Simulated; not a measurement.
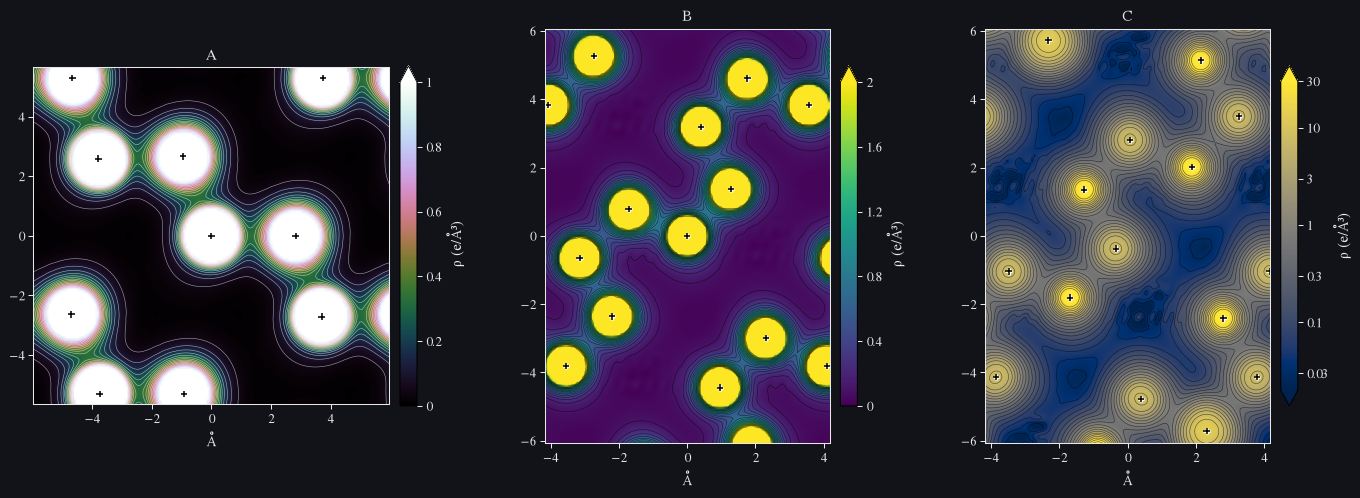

The valence electron density of 3 systems, each on a plane through atoms (crosses mark nuclei in the plane).

Theory: DFT PBEsol, scalar-relativistic, plane waves, PAW.

System 1: Cd$_{15}$Te$_{16}$ (cell charge −1, with a compensating background) (cell with a defect), the (010) plane of the calculation cell. Spin-polarised.

```cif
data_structure
_symmetry_space_group_name_H-M 'P 1'
_symmetry_Int_Tables_number 1
_cell_length_a 11.2429
_cell_length_b 11.2429
_cell_length_c 11.2429
_cell_angle_alpha 109.471
_cell_angle_beta 109.471
_cell_angle_gamma 109.471
_cell_volume 1093.99
loop_
_atom_site_label
_atom_site_type_symbol
_atom_site_fract_x
_atom_site_fract_y
_atom_site_fract_z
_atom_site_occupancy
Cd1 Cd 0.76061 0.24991 0.00093 1
Cd2 Cd 0.49993 0.24987 0.24982 1
Cd3 Cd 0.25102 0.01058 0.74986 1
Cd4 Cd 0.25098 0.24990 0.51045 1
Cd5 Cd 0.99999 0.01071 0.00097 1
Cd6 Cd 0.74884 0.99878 0.25949 1
Cd7 Cd 0.49994 0.74989 0.74984 1
Cd8 Cd 0.50948 0.99877 0.49876 1
Cd9 Cd 0.23923 0.74023 0.98910 1
Cd10 Cd 0.99993 0.74991 0.24983 1
Cd11 Cd 0.76054 0.50091 0.74978 1
Cd12 Cd 0.74893 0.75947 0.49888 1
Cd13 Cd 0.49038 0.48923 0.98917 1
Cd14 Cd 0.23940 0.48932 0.24030 1
Cd15 Cd 0.99991 0.50094 0.51048 1
Te1 Te 0.99987 0.47673 0.74978 1
Te2 Te 0.74863 0.49809 0.99802 1
Te3 Te 0.49954 0.50124 0.24939 1
Te4 Te 0.22690 0.24992 0.74982 1
Te5 Te 0.24813 0.49811 0.49850 1
Te6 Te 0.00000 0.25004 0.97681 1
Te7 Te 0.75174 0.24985 0.25031 1
Te8 Te 0.50042 0.00171 0.74986 1
Te9 Te 0.50037 0.24985 0.50161 1
Te10 Te 0.24811 0.99855 0.99803 1
Te11 Te 0.99991 0.00170 0.25031 1
Te12 Te 0.75179 0.75041 0.74993 1
Te13 Te 0.77299 0.02292 0.52298 1
Te14 Te 0.49945 0.74941 0.00117 1
Te15 Te 0.25123 0.74941 0.24931 1
Te16 Te 0.99997 0.75038 0.50165 1
```

System 2: GdZn$_{17}$O$_{18}$ (cell charge +1, with a compensating background) (cell with a defect), the (011̄) plane of the calculation cell. Spin-polarised.

System 3: Zn$_{17}$GaO$_{18}$ (cell with a defect), the (011̄) plane of the calculation cell. Spin-polarised.

Question: Match each panel to its system.

Answer: Panel A is system 1, Cd$_{15}$Te$_{16}$: the plane holds Cd and Te. Cd–Te (2.83 Å): the density is about 0.34 e/Å³ at the midpoint. Panel B is system 3, Zn$_{17}$GaO$_{18}$: the plane holds Ga, Zn and O. Ga–O (1.88 Å): ρ at the midpoint is about 0.78 e/Å³. Panel C is system 2, GdZn$_{17}$O$_{18}$: the plane holds Gd, Zn and O. Zn–O (1.94 Å): ρ is about 0.69 e/Å³ halfway.

Time and hardware: 3 timed runs behind this (PBEsol relaxation; inputs of 31 to 36 atoms) took 42 s to 6.1 min of wall time each, on 8 threads of Arm Neoverse V1. Launch command: `dft run input.yaml --threads 8 --pin off --max-ram 16384MiB --backend cpu --events-out ev --progress --plain --runs-dir out`. The hosts were shared, so the times are rough. The program was a development build.
